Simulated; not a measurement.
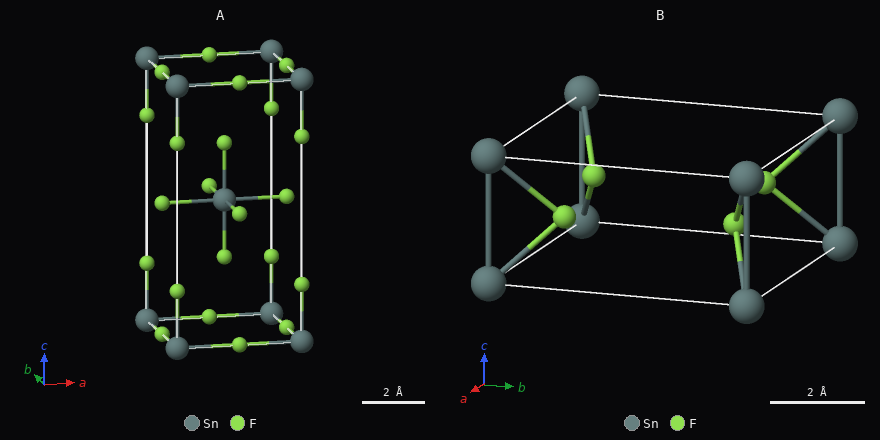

Two structures of SnF4, each relaxed to rest (conventional cells in solid outline, small ones repeated, not to one scale). Method: DFT PBE, scalar-relativistic, plane waves, PAW, without spin polarisation.

### What are A and B?

A: 10 atoms a cell on a body-centred tetragonal lattice, I4/mmm. B: 5 atoms a cell on a primitive tetragonal lattice, P4/m.

### A or B: which is lower in energy?

A is lower, by 366 meV/atom at this level of theory (energies at zero smearing). Volumes: A 15.1, B 19.4 Å³/atom.

One or both may be structure types tried for this composition rather than known phases.

Timing: of two timed runs behind this (PBE cell relaxation; inputs of 5 atoms), the shorter took 30 s of wall time and the longer 62 s, on one thread of AMD EPYC 7B13 (Zen 3). The hosts were shared, and the program was a development build.
